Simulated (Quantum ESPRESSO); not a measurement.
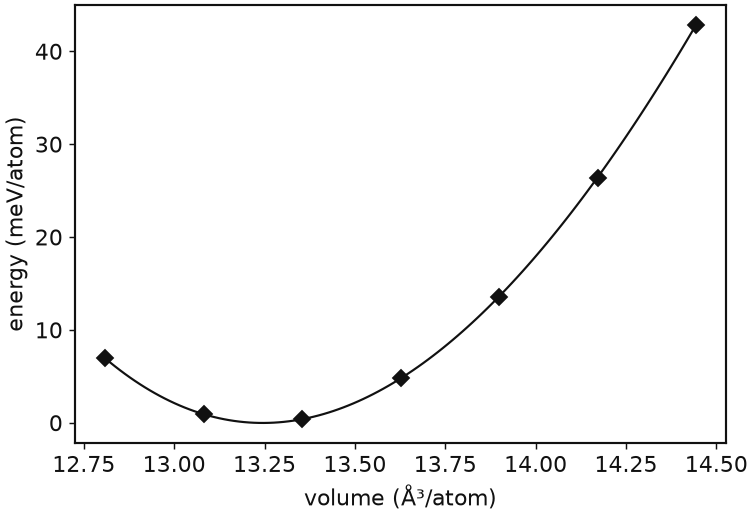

Plotted: energy against volume.

Calculation (Quantum ESPRESSO 7.5): plane-wave DFT, no spin polarisation; energies at scaled volumes of the given cell, shape and fractions fixed, counted from the fit's minimum, third-order Birch-Murnaghan fit. Level: LDA.

For which of these solids was it computed?
A. BaTiO₃, P4mm (No. 99)
B. BAs, F-43m (No. 216)
C. HgTe, F-43m (No. 216)

Answer. B, BAs: energy from 0.40 meV/atom to 42.86 meV/atom, V0 13.24 Å³/atom, B0 147 GPa. The others give: BaTiO₃, energy from 0.01 meV/atom to 67.33 meV/atom, V0 12.34 Å³/atom, B0 193 GPa; HgTe, energy from 0.20 meV/atom to 30.58 meV/atom, V0 33.66 Å³/atom, B0 47.8 GPa.

For BaTiO₃, limits of the calculation: the atomic fractions, and in a volume scan the shape, are frozen while scaling, which makes layered, chain and framework solids too stiff.

For HgTe, limits of the calculation: spin-orbit coupling left out, heavy elements.

Time and hardware: 3 timed runs behind this (LDA equation of state; inputs of 2 to 5 atoms) needed 59 s to 2.9 min of wall time each, on 1 to 2 threads or MPI ranks of various AMD EPYC, Arm Neoverse and Intel Xeon processors. The hosts were shared with other jobs.
